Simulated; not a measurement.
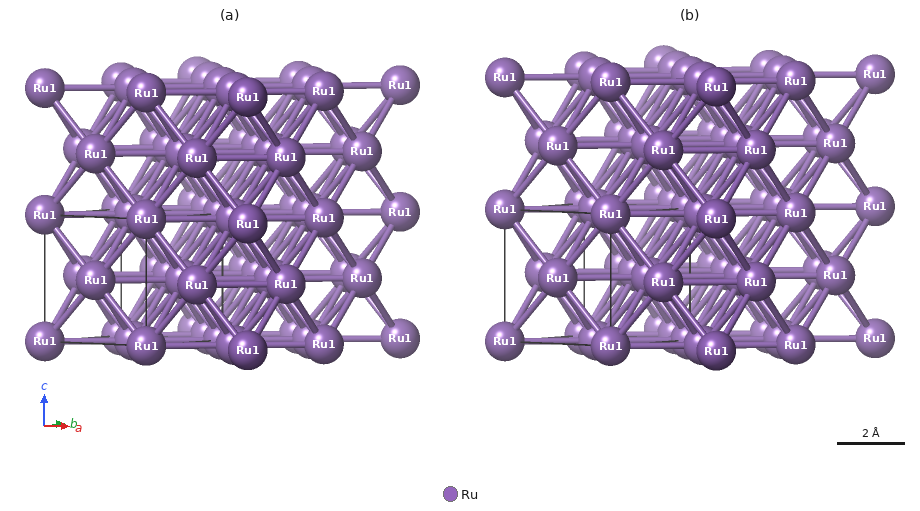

Left: a symmetric starting cell of Ru. Right: the same structure after one change, at the same scale. A ball-and-stick model of the conventional cell (4 times the calculation's cell), repeated 2 × 2 × 2 with one cell outlined, seen from a free direction. Lengths and directions refer to the drawn axes.

These are results of an electronic-structure code, DFT PBE, scalar-relativistic, plane waves, PAW, not measurements. Set-up: plane-wave cutoff 420 eV; k-point mesh 18 × 18 × 18; occupations gaussian; smearing width 0.1 eV; no spin polarisation.

**What was changed?**

All lengths are scaled by +4.2 % (volume +13.1 %), the atoms keeping their fractional coordinates. No relaxation follows. The starting cell wasn't computed here and needn't be at equilibrium, so the pressure needn't be due to the change alone.

**And its effect?**

Among the bonded contacts that change: Ru–Ru 2.708 → 2.822 Å. The space group stays Fm-3m (No. 225). The pressure is −30.2 GPa (not all of it need come from the change, since the unchanged cell can be under pressure at this level too). All forces vanish by symmetry.

The PBE single point behind this took 1.7 s of wall time on one thread (processor not recorded). Launch command: `dft run input.yaml --threads 1 --pin off --max-ram 1331MiB --backend cpu --events-out ev --progress --plain --runs-dir out`. The program was a development build.
